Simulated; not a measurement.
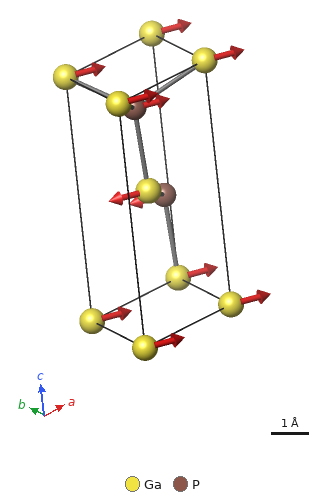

The lowest mode of solid GaP, space group F-43m (No. 216), at the zone centre of a doubled cell. The red arrows give the relative displacements of the atoms. Style: ball-and-stick. Shown: the cell of the calculation, slightly off an axis.

The calculation used DFT PBE, scalar-relativistic, plane waves, PAW. Set-up: plane-wave cutoff 420 eV; k-point mesh 12 × 12 × 8; occupations gaussian; smearing width 0.05 eV; no spin polarisation.

Frequencies are those without the non-analytic (LO–TO) term.

**Is this crystal at a minimum with respect to the drawn distortion?**

Yes: this softest mode has a real frequency, and so have all others here. That speaks for this wave vector alone: the rest of the zone isn't judged here. This is a doubly degenerate mode (one member of the set is drawn) at 80 cm⁻¹, the lowest level (the three translations aside). All motion is along [2 −1 0] of the drawn cell; atoms of one kind move against one another, with no net shift of any sublattice; it mainly bends the Ga–P bonds; the kinetic energy is shared as Ga 74 %, P 26 %. It changes sign from one half of the doubled cell to the other: it belongs to the zone boundary, q = (0, 0, 1/2) in the reciprocal vectors of the undoubled cell.

Timing: the PBE phonon run behind this took 4.5 min on 2 threads of Intel Xeon Platinum 8259CL (Skylake/Cascade Lake), with a peak memory of 1.3 GiB. The command was `dft run input.yaml --threads 2 --pin off --max-ram 5120MiB --backend cpu --events-out ev --progress --plain --runs-dir out`. The host was shared, so the time is rough. The program was a development build.
